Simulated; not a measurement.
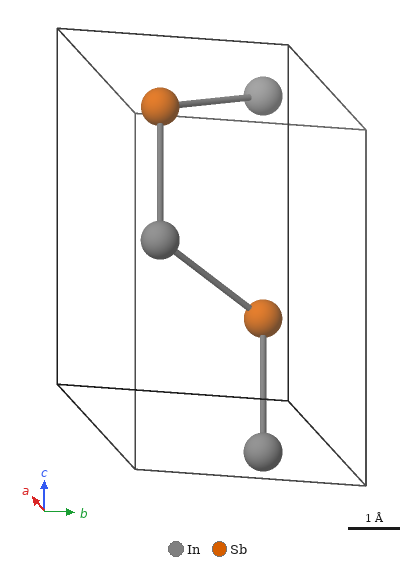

A ball-and-stick rendering, viewed from a general direction. One conventional unit cell is framed, with atoms on its boundary repeated.

Read off the composition.

InSb. The cell holds 2 In, 2 Sb, counting shared atoms by their share.

Lattice type?

Primitive hexagonal.

Determine the space group.

P6_3mc (No. 186), with In on 2b and Sb on 2b.

What structure family is shown?

Wurtzite.

In how many dimensions do the bonds extend?

The bonds build a three-dimensional framework.

Starting structure: a structure listed in the Materials Project, with elements exchanged, so it need not be a known form of the compound. The cell was then strained or its atoms displaced on purpose. A calculation with the program used it as input.

Run time: the PBEsol single point behind this (4 atoms in its input) took 39 s of wall time on one thread (processor not recorded). The program was a development build.
